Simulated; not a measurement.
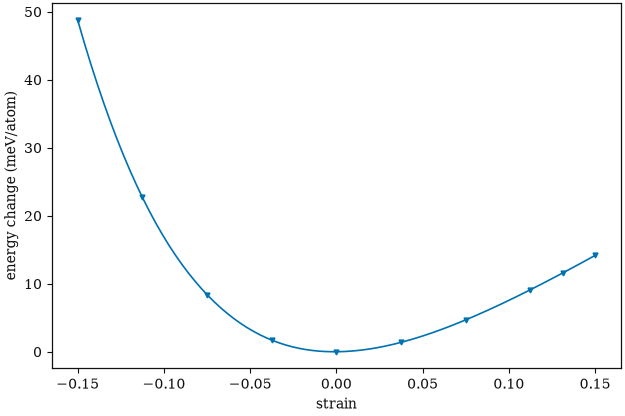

The plot gives the computed energy change against strain for ZnO, space group P6_3/mmc (No. 194).

The given structure:
```
CELL_PARAMETERS angstrom
3.26628 0.00000 0.00000
-1.63314 2.82868 0.00000
0.00000 0.00000 6.16885
ATOMIC_POSITIONS crystal
Zn 0.00000 0.00000 0.75000
Zn 0.00000 0.00000 0.25000
O 0.33333 0.66667 0.25000
O 0.66667 0.33333 0.75000
```

Calculation: homogeneous strain of a crystal along one Voigt pattern with engineering shear, fractional coordinates fixed, by plane-wave density functional theory with PAW datasets, free energies less that of the undisturbed cell, pressure positive in compression; scalar-relativistic. Level: PBE with D3(BJ), no spin polarisation.

wave cutoff 420 eV; k mesh 12×12×6; occupations Gaussian; smearing width 0.05 eV; k shift (0, 0, 0) (mesh steps); start relaxed; strain pattern (0, 0, 1, 0, 0, 0) (xx yy zz yz xz xy with engineering shear).

From this curve and the settings, what does the calculation give for the tensile stress summed over the strain pattern, pressure and gap on the k mesh at the same points?

The tensile stress summed over the strain pattern rises from −10.1 GPa at strain −0.1500 to 1.6 GPa at 0.1500, and changes sign near −0.001. The pressure falls from 4.221 GPa at strain −0.1500 to −0.572 GPa at 0.1500, and changes sign near −0.001. The gap on the k mesh stays open and runs from 0.712 eV at strain −0.1500 to 0.825 eV at 0.1500, with its least value, 0.680 eV, at −0.0750.

```tsv
strain	tensile stress summed over the strain pattern (GPa)	pressure (GPa)	gap on the k mesh (eV)
-0.1500	-10.1	4.221	0.712
-0.1125	-5.8	2.430	0.688
-0.0750	-3.0	1.241	0.680
-0.0375	-1.2	0.476	0.685
0.0000	0.0	-0.008	0.700
0.0375	0.8	-0.298	0.724
0.0750	1.2	-0.458	0.753
0.1125	1.4	-0.542	0.787
0.1312	1.5	-0.563	0.806
0.1500	1.6	-0.572	0.825
```

Cost: 10 of the runs behind this (PBE+D3(BJ) single point; inputs of 4 atoms) took 1.5 to 2.2 s of wall time each (median 1.8 s), on one thread of AMD EPYC 9R45 (Zen 5). Launch command: `dft run input.yaml --threads 1 --pin off --max-ram 2560MiB --backend cpu --events-out ev --progress --plain --runs-dir out`. The hosts were shared, so the times are rough. The program was a development build.
